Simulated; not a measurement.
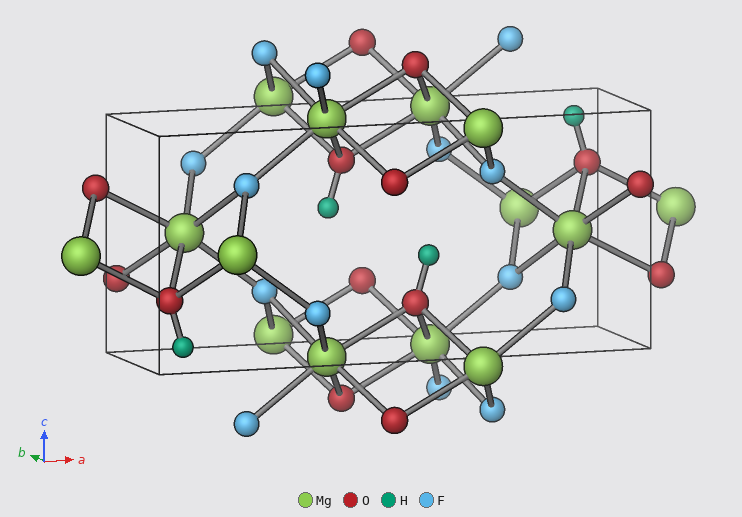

The figure gives a ball-and-stick picture of the atoms, viewed slightly off an axis. Thin lines show the conventional unit cell, with boundary atoms drawn in all their periodic places. Outside the box, the atoms bonded to those within are drawn. Cell: a = 10.07 Å, b = 3.05 Å, c = 4.65 Å, α = 90.00°, β = 90.00°, γ = 90.00°.

The model is a structure as deposited in the Crystallography Open Database, scaled to 98.3 % of the listed volume; its atoms and cell weren't optimised. It went into a calculation with the program.

> Characterise what is shown.

The formula is MgHOF. The structure has Pnma (No. 62) symmetry and a primitive orthorhombic lattice. Cell content 4 Mg, 4 H, 4 O, 4 F; Z = 4. Around each Mg lie three O and three F in a distorted octahedral arrangement (about 2.0 Å to O, 2.0 Å to F). O bonds to three Mg and one H (about 2.0 Å to Mg, 1.0 Å to H). The coordination shell of H holds one O at about 1.0 Å. Each F atom is coordinated by three Mg at about 2.0 Å. The bonds build a three-dimensional framework.

Run with DFT, PAW plane waves, PBE and these settings: an energy cutoff of 420 eV, a 3×8×6 mesh of k-points, Fermi-Dirac smearing of 0.1 eV, no spin polarisation.

> How large a gap does the method give, if there is one?

An insulator at this level, with a gap of 4.93 eV on the k-mesh.

> How are the electrons shared out in a Bader analysis?

Mg +1.75 e; H +0.58 e; O -1.43 e; F -0.90 e.

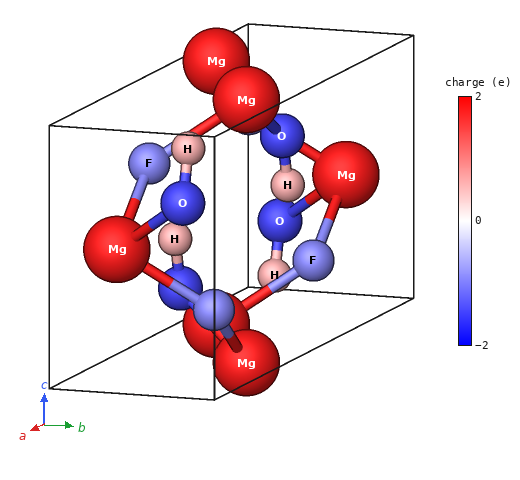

The atoms coloured by those charges. The run's cell of 16 atoms is drawn.

> Is this an equilibrium geometry for the method given?

No. The largest force is 0.62 eV/Å. The pressure is 5.4 GPa, so the cell would expand.

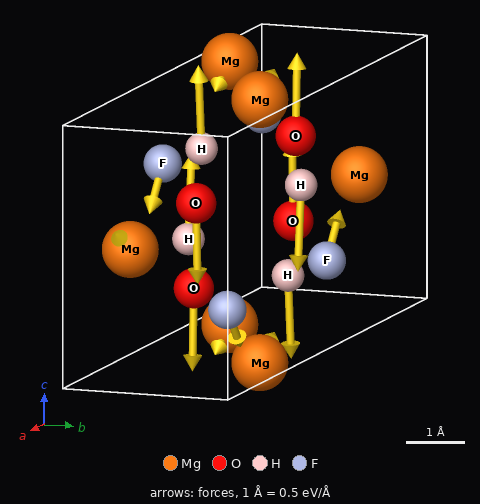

The forces as arrows. The run's cell of 16 atoms is drawn.

Time and hardware: the run behind this (16 atoms in its input) took 2.2 min (wall time) on one thread of Arm Neoverse V2. The command was `dft run input.yaml --threads 1 --pin off --max-ram 2560MiB --backend cpu --events-out ev --progress --plain --runs-dir out`. The host was shared, and the program was a development build.
